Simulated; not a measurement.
**Mending a single-point calculation on Rh**

System: Rh (P6₃/mmc, 2 atoms in the cell).
Method of run 1: DFT PBE, scalar-relativistic, plane waves, PAW.

The structure derives from a Materials Project entry. Text and figures count atoms from 1; the logs count them from 0 in places.

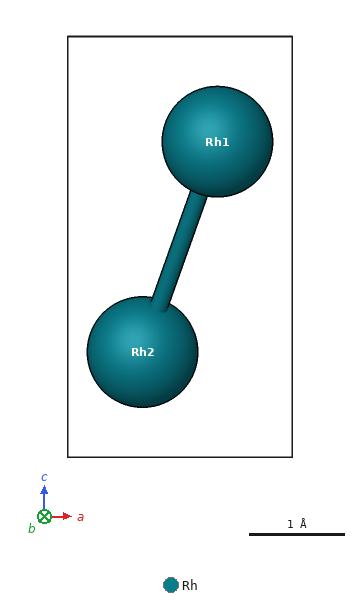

Figure 1. The input geometry (ball-and-stick view of the cell of the calculation, along the b axis; atoms are numbered from 1 in the order of the input).

**Input file, run 1**
```yaml
crystal:
  lattice:
    - [2.7309790422, 0.0, 0.0]
    - [-1.3654895211, 2.3650972278, 0.0]
    - [0.0, 0.0, 4.428489]
  atoms:
    - { symbol: Rh, position: [0.6666666667, 0.3333333333, 0.75] }
    - { symbol: Rh, position: [0.3333333333, 0.6666666667, 0.25] }
basis:
  ecutwfc: 420
  precision: f64
kpoints:
  mp_grid: { grid: [6, 6, 4] }
hamiltonian:
  xc: pbe
scf:
  occupations: { method: gaussian, width: 0.1 }
  n_extra_bands: 0
  max_iter: 70
output:
  forces: true
  stress: true
  eigenvalues: true
```

Launched with:
```bash
dft run input.yaml --threads 1 --pin off --max-ram 1331MiB --backend cpu --events-out ev --progress --plain --runs-dir out
```

Hardware: 1 CPU thread, shared host.

**Output (run 1)**
```
Error: inconsistent input (scf.n_extra_bands, scf.occupations.method): n_bands = 17 leaves no empty band above the 17 bands per channel that the deck's 34 electrons occupy, and the occupations search for the Fermi level (a smearing at a finite width, or tetrahedra): a level found among occupied bands alone can fill a metal as an insulator; raise scf.n_extra_bands until at least 18 bands are solved (omitted, it auto-derives to 21) (see scf.n_extra_bands in the input reference)
```

What went wrong, and how is the input to be mended?

The program refused the input: “inconsistent input (scf.n_extra_bands, scf.occupations.method): n_bands = 17 leaves no empty band above the 17 bands per channel that the deck's 34 electrons occupy, and the occupations search for the Fermi level (a smearing at a finite width, or tetrahedra): a level found among occupied bands alone can fill a metal as an insulator …”

A run of the same system that converges differs from this input as follows (lines with − go, lines with + come):
```diff
-  n_extra_bands: 0
```

**Output, shortened to warnings, some set-up lines, iterations and results (run 2)**
```
Basis set: ecut = 420 eV, 573 PW (Γ), exchange–correlation on 40×40×60 points (8 copies of the dense FFT grid, shifted against one another)
Symmetry: 24 space group operations
k-points: 21 of 144
Initial density: superposition of atomic densities (neutral atoms: chi_scale 0, normalization atom), corrected by the library's trained network
[...]
SCF iter   1: F=—  HF=-12805.676830 eV  |F-HF|=—  |Δ(HF+E_count)|=         —  Δρ=1.50e-2  dr2=1.32e-2  ethr=1.77e-3  ⟨swp⟩=4.6  Hψ=1693  notcnv=0
SCF iter   2: F=—  HF=-12805.677181 eV  |F-HF|=—  |Δ(HF+E_count)|=   3.52e-4  Δρ=7.76e-3  dr2=3.83e-3  ethr=3.87e-5  ⟨swp⟩=2.0  Hψ=709  notcnv=0
SCF iter   3: F=—  HF=-12805.676866 eV  |F-HF|=—  |Δ(HF+E_count)|=   3.16e-4  Δρ=6.00e-4  dr2=4.81e-5  ethr=1.13e-5  ⟨swp⟩=2.5  Hψ=637  notcnv=0
SCF iter   4: F=—  HF=-12805.676908 eV  |F-HF|=—  |Δ(HF+E_count)|=   4.22e-5  Δρ=2.89e-4  dr2=1.85e-5  ethr=1.42e-7  ⟨swp⟩=2.0  Hψ=763  notcnv=0
SCF iter   5: F=-12805.676903 eV  HF=-12805.676903 eV  |F-HF|=4.38e-8  |Δ(HF+E_count)|=   5.15e-6  Δρ=2.78e-5  dr2=8.51e-8  ethr=5.43e-8  ⟨swp⟩=2.3  Hψ=699  notcnv=0
SCF iter   6: F=-12805.676903 eV  HF=-12805.676903 eV  |F-HF|=1.58e-9  |Δ(HF+E_count)|=   6.25e-8  Δρ=5.07e-6  dr2=3.35e-9  ethr=2.50e-10  ⟨swp⟩=2.6  Hψ=1566  notcnv=0
SCF 1 converged in 6 iterations: F = -12805.676903 eV  dr2 = 3.35e-9
SCF converged after 6 iterations
Free energy (F): -12805.676903 eV
Harris-Foulkes:  -12805.676903 eV  (|F-HF|=1.58e-9)
Internal energy: -12805.663688 eV  (E = F + TS)
E sigma→0 (E₀):  -12805.670296 eV
Entropy (-TS):   -0.013214 eV (-6.607 meV/atom)
Fermi energy:    21.263853 eV
--- Per-component energies (eV) ---
  E_band       = -202.721883
  E_kinetic    = 1144.613740
  E_local      = -3224.140263  (includes V_loc(G=0)·N_el)
  E_nonlocal   = 709.300444
  E_hartree    = 1132.840920
  E_xc         = -443.038805
  E_vxc        = -556.101262  (∫ρ·V_xc dr)
  E_paw        = -7173.742376  (= ΣΔE_a)
  E_vpaw       = -542.075672  (= ΣTr[D̂ρ^β])
  E_aug_tail   = 0.001749  (compensation charges beyond the density's cutoff)
  E_ewald      = -4951.499097
  E_smearing   = -0.013214  (= −TS)
  E_closure    = -0.000000  (closes the sum)
  Σ components = -12805.676903   (vs F -12805.676903, Δ=0.00e0)
--- Forces (eV/Å), atoms counted from 1 ---
  atom   1  Rh     0.00000000     0.00000000    -0.00000000
  atom   2  Rh     0.00000000    -0.00000000     0.00000000
  max |Σ_I F_I| component: 3.47e-18 eV/Å
--- Stress (GPa, compression-positive) ---
       -1.614252       0.000000      -0.000000
        0.000000      -1.614252      -0.000000
       -0.000000      -0.000000      -6.964240
  P = ⅓ Tr σ = -3.3976 GPa (-33.976 kbar)
```

**The two runs side by side**

| quantity | run 1 | run 2 |
| --- | --- | --- |
| outcome | refused | converged |
| free energy per atom (eV) | – | −6402.8385 |
| gap on the mesh (eV) | – | 0.00 |
| pressure (GPa) | – | −3.40 |
| volume per atom (Å³) | – | 14.30 |
| largest force (eV/Å) | – | 0.000 |
| SCF iterations | – | 6 |
| irreducible k-points | – | 21 |
| plane waves at Γ | – | 573 |
